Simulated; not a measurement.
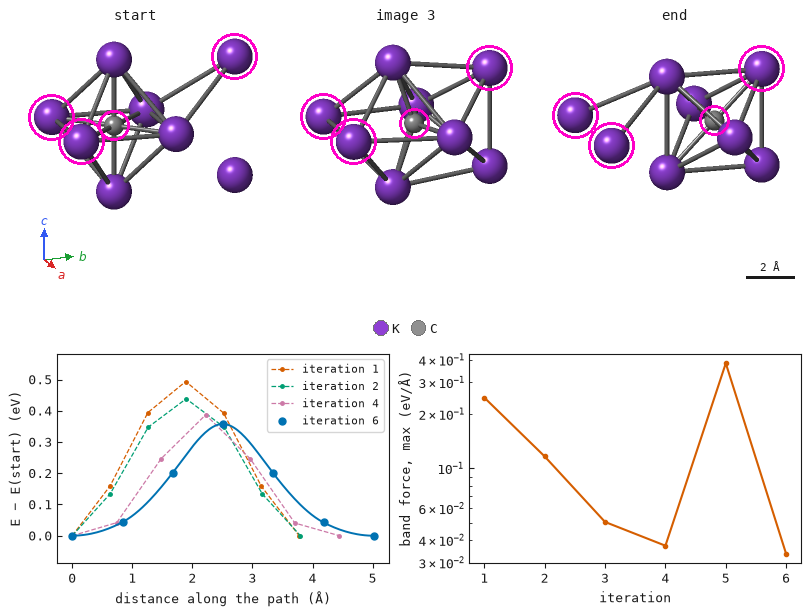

A nudged-elastic-band calculation for a defect cell of composition K₁₆C (17 atoms in the cell). Images are numbered from 0 (start) to 6 (end). The plot follows the band through its iterations. The picture is a ball-and-stick view of the atoms within 4.3 Å of the middle of the path, seen slightly off an axis. The atoms that move most are ringed. Bonds to atoms that aren't drawn are left out.

Method: DFT PBE, scalar-relativistic, plane waves, PAW. Run with plane-wave cutoff 420 eV; k-point mesh 2 × 2 × 2; Gaussian smearing 0.1 eV; 5 movable images; climbing image.

Did the band converge, and can the barrier be trusted?

Answer. The run is converged, with reservations. The band converged in 6 iterations. The largest component of the band force went from 0.25 to 0.034 eV/Å. The climbing image converged on the top of the path. Its curvatures weren't checked. The first iteration put the highest image at 0.49 eV. The barrier is about 0.36 eV in both directions, with image 3 at the top; the ends have the same energy.

The PBE path search behind this (17 atoms in its input) took 5.7 min on 4 threads of Intel Xeon Platinum 8375C (Ice Lake), with a peak memory of 4.2 GiB. Launch command: `dft run input.yaml --threads 4 --pin off --max-ram 8192MiB --backend cpu --events-out ev --progress --plain --runs-dir out`. The host was shared, and the program was a development build.
